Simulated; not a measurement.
TiPt: geometry relaxation (part 1 of 2)

System: TiPt (Pm-3m, 2 atoms in the cell).
Method: DFT PBE, scalar-relativistic, plane waves, PAW, no spin polarisation.

The structure derives from a Materials Project entry. It belongs to a series of runs on one base structure; here: the second end member. Figures and captions count atoms from 1; the log counts them from 0 in places.

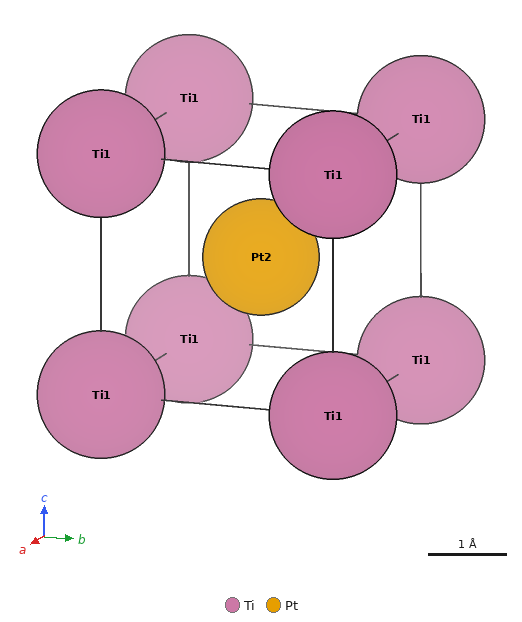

Fig. 1: The input geometry (spheres-only view of the cell of the calculation, seen slightly off an axis; atoms are numbered from 1 in the order of the input).

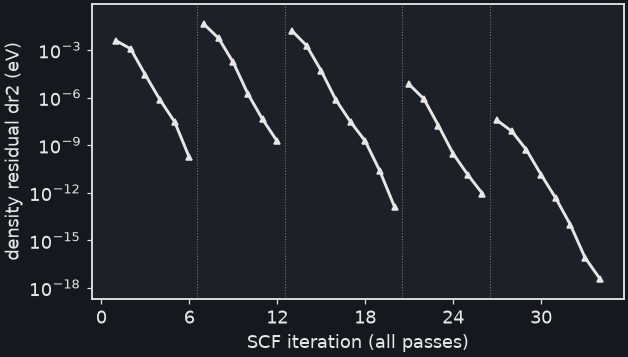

Fig. 2: Convergence of the self-consistent field: density residual dr2 against the SCF iteration. The dotted lines part the SCF passes of the relaxation: geometry steps, rejected trials and re-solves on a re-selected basis. The 5 passes take 6 to 8 iterations each, 34 in all.

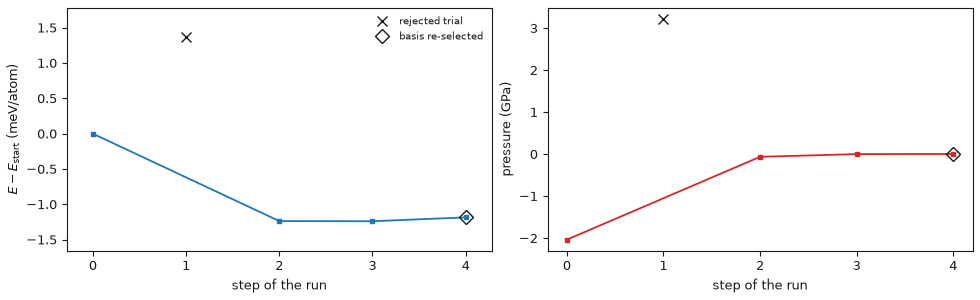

Fig. 3: Progress of the relaxation, step by step (the first geometry is step 0 here and step 1 in the log). After 3 geometry steps the energy has fallen by 1.2 meV per atom. All forces vanish by symmetry, so only the cell relaxes. The pressure goes from −2.04 to 0.01 GPa. The line search rejected the trial step at point 1 (counted from 0) and went back. The atoms keep their places relative to the cell (all moves are under 0.005 Å). Cell: a = b = c 3.191 → 3.179 Å (−0.4 %). Volume −1.1 %. Distances before and after: Ti1–Pt2 2.764 → 2.753 Å. The space group stays Pm-3m (No. 221). A last SCF at the same geometry on a re-selected plane-wave basis shifts the energy by +0.1 meV per atom. (Atoms are counted from 1 in the order of the input.)

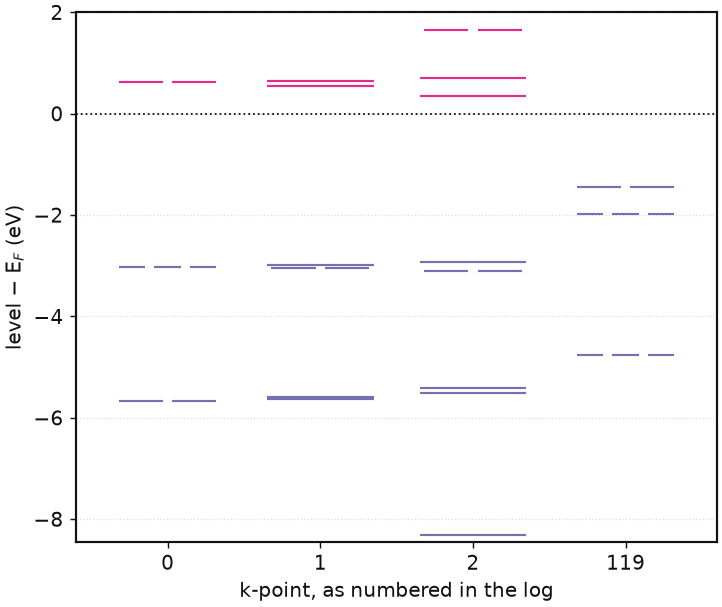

Fig. 4: Kohn–Sham levels near the Fermi level (dotted) at the few k-points that the log prints; levels within 0.02 eV of each other stand side by side. The system is metallic on the full mesh.

The input that produced these results follows, with the program's output.

### The input
```yaml
crystal:
  lattice:
    - [3.191440195, 0.0, 0.0]
    - [0.0, 3.191440195, 0.0]
    - [0.0, 0.0, 3.191440195]
  atoms:
    - { symbol: Ti, position: [0.0, 0.0, 0.0] }
    - { symbol: Pt, position: [0.5, 0.5, 0.5] }
basis:
  ecutwfc: 420
kpoints:
  mp_grid: { grid: [14, 14, 14] }
hamiltonian:
  xc: pbe
scf:
  occupations: { method: gaussian, width: 0.1 }
output:
  forces: true
  stress: true
  eigenvalues: true
relax:
  adjacent_minimum: "off"
  f_tol: 0.005
  max_steps: 80
  cell: { stress_tol: 0.05 }
```

Launch command:
```bash
dft run input.yaml --threads 2 --pin off --max-ram 5120MiB --backend cpu --events-out ev --progress --plain --runs-dir out
```

### Log
```
Engine: dft, x86_64-unknown-linux-gnu
Pseudopotentials: kind: paw
Pseudopotential: Ti, paw, valence charge 12, recommended cutoff 420 eV (normal), Ti.paw
Pseudopotential: Pt, paw, valence charge 18, recommended cutoff 420 eV (normal), Pt.paw
Functional definition: PBE
  parameter kappa = 0.804
  parameter beta = 0.06672455060314922
  exchange = pbe_x(kappa = kappa, mu = beta*pi^2/3)
  correlation = pbe_c(beta = beta)
Crystal: 2 atoms, lattice volume = 32.506 Å³
Basis set: ecut = 420 eV, 619 PW (Γ), exchange–correlation on 48×48×48 points (8 copies of the dense FFT grid, shifted against one another)
Bands: 19, of which v1, the nominal top of the filled ones, is band 15 counted from 1 (14 counted from 0)
Symmetry: 48 space group operations
Space group: Pm-3m (ITA 221), of the structure as read, at distance tolerance 3.2e-5 Å
k-points: 120 of 2744
Non-local potential: Ti, projectors of the file, l = 0: 3, l = 1: 2, l = 2: 3, l = 3: 1
Non-local potential: Pt, projectors of the file, l = 0: 3, l = 1: 2, l = 2: 2, l = 3: 1
PAW form: soft (Blöchl's): semilocal exchange-correlation on the pseudo side does not see the compensation charge
PAW one-centre angular grid: Ti, 590 points (default); XC on 64 Gauss nodes
PAW one-centre angular grid: Pt, 590 points (default); XC on 64 Gauss nodes
Initial density: superposition of atomic densities (neutral atoms: chi_scale 0, normalization atom), corrected by the library's trained network
Initial wavefunctions: pseudopotential atomic-orbital guess
Functional: x = pbe(κ = 0.804, μ = 0.2195149727645171), c = pbe(β = 0.06672455060314922)
SCF iter   1: F=—  HF=-15024.252895 eV  |F-HF|=—  |Δ(HF+E_count)|=         —  Δρ=3.99e-3  dr2=3.98e-3  ethr=1.77e-3  ⟨swp⟩=4.2  Hψ=8884  notcnv=0
preconditioner: auto → none  [metal: Δε(μ)=0.001 eV  Ē_g=4.846 eV  σ=0.100 eV  W_gap=0.01  n_scr=6 (ndim 8)  ℏωp=24.4 eV  f_vac=0.000  D(μ)=3.16/eV (n_scr^D=32)  sad-step TF]
SCF iter   2: F=—  HF=-15024.253151 eV  |F-HF|=—  |Δ(HF+E_count)|=   2.56e-4  Δρ=2.14e-3  dr2=1.22e-3  ethr=1.33e-5  ⟨swp⟩=2.1  Hψ=3867  notcnv=0
SCF iter   3: F=—  HF=-15024.252976 eV  |F-HF|=—  |Δ(HF+E_count)|=   1.75e-4  Δρ=2.94e-4  dr2=2.81e-5  ethr=4.05e-6  ⟨swp⟩=2.2  Hψ=3082  notcnv=0
SCF iter   4: F=—  HF=-15024.252950 eV  |F-HF|=—  |Δ(HF+E_count)|=   2.61e-5  Δρ=5.97e-5  dr2=7.43e-7  ethr=9.37e-8  ⟨swp⟩=2.5  Hψ=3781  notcnv=0
iter 5 did not close the SCF: its close was put off for the readings that it lacked (scf_convergence_deferred on its scf_iter line)
SCF iter   5: F=-15024.252951 eV  HF=-15024.252951 eV  |F-HF|=1.34e-8  |Δ(HF+E_count)|=   2.54e-7  Δρ=1.18e-5  dr2=3.03e-8  ethr=2.48e-9  ⟨swp⟩=2.4  Hψ=3497  notcnv=0
SCF iter   6: F=-15024.252951 eV  HF=-15024.252951 eV  |F-HF|=1.02e-10  |Δ(HF+E_count)|=   1.55e-9  Δρ=9.51e-7  dr2=1.74e-10  ethr=1.01e-10  ⟨swp⟩=2.1  Hψ=7510  notcnv=0
SCF 1 converged in 6 iterations: F = -15024.252951 eV  dr2 = 1.74e-10
  greatest PAW one-centre occupation: 1.000 electrons in one spin orbital (limit 2), on the Pt atom at site 1 (counted from 0), in its partial waves of l = 0
relax step   1: F+E_penalty+E_count = -15024.25295054 eV  Δ(F+E_penalty+E_count) = +0.000e0 eV  max|allowed force component| = 2.531e-29 eV/Å  Δτ_max = 0.0000 Å  P = -2.036 GPa  Ω = 32.506 Å³  (6 SCF iters, dr2 threshold 1.00e-7 eV, accepted)
Crystal: 2 atoms, lattice volume = 31.595 Å³
Initial density: handed on by an earlier stage of this run
Initial wavefunctions: those handed on with the density
iter 1 solved again at ethr=1.54e-4 eV; its pass at ethr=3.10e-3 eV (dr2=4.63e-2 eV) is discarded
SCF iter   1: F=—  HF=-15024.255815 eV  |F-HF|=—  |Δ(HF+E_count)|=         —  Δρ=8.65e-3  dr2=4.40e-2  ethr=1.54e-4  ⟨swp⟩=1.0  Hψ=11773  notcnv=0
preconditioner: auto → none  [metal: Δε(μ)=0.012 eV  Ē_g=4.917 eV  σ=0.100 eV  W_gap=0.07  n_scr=6 (ndim 8)  ℏωp=24.7 eV  f_vac=0.000  D(μ)=3.11/eV (n_scr^D=32)]
SCF iter   2: F=—  HF=-15024.250963 eV  |F-HF|=—  |Δ(HF+E_count)|=   4.85e-3  Δρ=3.23e-3  dr2=5.70e-3  ethr=1.47e-4  ⟨swp⟩=1.1  Hψ=2287  notcnv=0
SCF iter   3: F=—  HF=-15024.250240 eV  |F-HF|=—  |Δ(HF+E_count)|=   7.24e-4  Δρ=5.67e-4  dr2=1.70e-4  ethr=1.90e-5  ⟨swp⟩=1.7  Hψ=2486  notcnv=0
SCF iter   4: F=—  HF=-15024.250212 eV  |F-HF|=—  |Δ(HF+E_count)|=   2.74e-5  Δρ=1.07e-4  dr2=1.75e-6  ethr=5.68e-7  ⟨swp⟩=2.1  Hψ=2815  notcnv=0
iter 5 did not close the SCF: its close was put off for the readings that it lacked (scf_convergence_deferred on its scf_iter line)
SCF iter   5: F=-15024.250213 eV  HF=-15024.250213 eV  |F-HF|=1.26e-8  |Δ(HF+E_count)|=   4.81e-7  Δρ=1.47e-5  dr2=4.34e-8  ethr=5.82e-9  ⟨swp⟩=2.1  Hψ=3790  notcnv=0
SCF iter   6: F=-15024.250213 eV  HF=-15024.250213 eV  |F-HF|=1.43e-9  |Δ(HF+E_count)|=   4.66e-9  Δρ=2.48e-6  dr2=1.78e-9  ethr=1.45e-10  ⟨swp⟩=1.7  Hψ=7024  notcnv=0
SCF 2 converged in 6 iterations: F = -15024.250213 eV  dr2 = 1.78e-9
relax step   2: F+E_penalty+E_count = -15024.25021265 eV  Δ(F+E_penalty+E_count) = +2.738e-3 eV  max|allowed force component| = 2.120e-29 eV/Å  Δτ_max = 0.0000 Å  P = +3.230 GPa  Ω = 31.595 Å³  energy of the carried Pulay correction = +2.618e-4 eV  (6 SCF iters, dr2 threshold 2.00e-7 eV, rejected (line search))
Crystal: 2 atoms, lattice volume = 32.147 Å³
iter 1 solved again at ethr=5.45e-5 eV; its pass at ethr=3.10e-3 eV (dr2=1.64e-2 eV) is discarded
SCF iter   1: F=—  HF=-15024.257609 eV  |F-HF|=—  |Δ(HF+E_count)|=         —  Δρ=5.29e-3  dr2=1.69e-2  ethr=5.45e-5  ⟨swp⟩=1.0  Hψ=11638  notcnv=0
preconditioner: auto → none  [metal: Δε(μ)=0.003 eV  Ē_g=4.934 eV  σ=0.100 eV  W_gap=0.02  n_scr=6 (ndim 8)  ℏωp=24.5 eV  f_vac=0.000  D(μ)=3.14/eV (n_scr^D=32)]
SCF iter   2: F=—  HF=-15024.255694 eV  |F-HF|=—  |Δ(HF+E_count)|=   1.91e-3  Δρ=1.88e-3  dr2=1.96e-3  ethr=5.45e-5  ⟨swp⟩=1.1  Hψ=2287  notcnv=0
SCF iter   3: F=—  HF=-15024.255445 eV  |F-HF|=—  |Δ(HF+E_count)|=   2.49e-4  Δρ=3.12e-4  dr2=5.01e-5  ethr=6.53e-6  ⟨swp⟩=1.7  Hψ=2487  notcnv=0
SCF iter   4: F=—  HF=-15024.255423 eV  |F-HF|=—  |Δ(HF+E_count)|=   2.15e-5  Δρ=6.86e-5  dr2=7.31e-7  ethr=1.67e-7  ⟨swp⟩=2.1  Hψ=2852  notcnv=0
SCF iter   5: F=—  HF=-15024.255424 eV  |F-HF|=—  |Δ(HF+E_count)|=   2.50e-7  Δρ=1.02e-5  dr2=3.01e-8  ethr=2.44e-9  ⟨swp⟩=2.0  Hψ=3720  notcnv=0
SCF iter   6: F=—  HF=-15024.255424 eV  |F-HF|=—  |Δ(HF+E_count)|=   3.80e-9  Δρ=2.08e-6  dr2=1.86e-9  ethr=1.00e-10  ⟨swp⟩=2.1  Hψ=3181  notcnv=0
SCF iter   7: F=—  HF=-15024.255424 eV  |F-HF|=—  |Δ(HF+E_count)|=  2.71e-10  Δρ=2.52e-7  dr2=2.38e-11  ethr=6.19e-12  ⟨swp⟩=2.4  Hψ=3244  notcnv=0
SCF iter   8: F=-15024.255424 eV  HF=-15024.255424 eV  |F-HF|=5.46e-12  |Δ(HF+E_count)|=    0.00e0  Δρ=2.05e-8  dr2=1.32e-13  ethr=1.00e-12  ⟨swp⟩=4.8  Hψ=8454  notcnv=0
SCF 3 converged in 8 iterations: F = -15024.255424 eV  dr2 = 1.32e-13
relax step   3: F+E_penalty+E_count = -15024.25542367 eV  Δ(F+E_penalty+E_count) = -2.473e-3 eV  max|allowed force component| = 1.020e-28 eV/Å  Δτ_max = 0.0000 Å  P = -0.063 GPa  Ω = 32.147 Å³  energy of the carried Pulay correction = +1.021e-4 eV  (8 SCF iters, accepted)
Crystal: 2 atoms, lattice volume = 32.136 Å³
iter 1 solved again at ethr=2.26e-8 eV; its pass at ethr=3.10e-3 eV (dr2=6.79e-6 eV) is discarded
```

Time and hardware: the PBE cell relaxation behind this (2 atoms in its input) needed 8 s of wall time on 2 threads of Intel Xeon Platinum 8488C (Sapphire Rapids), with a peak memory of 0.45 GiB. The host was shared, so the time is rough. The program was a development build.
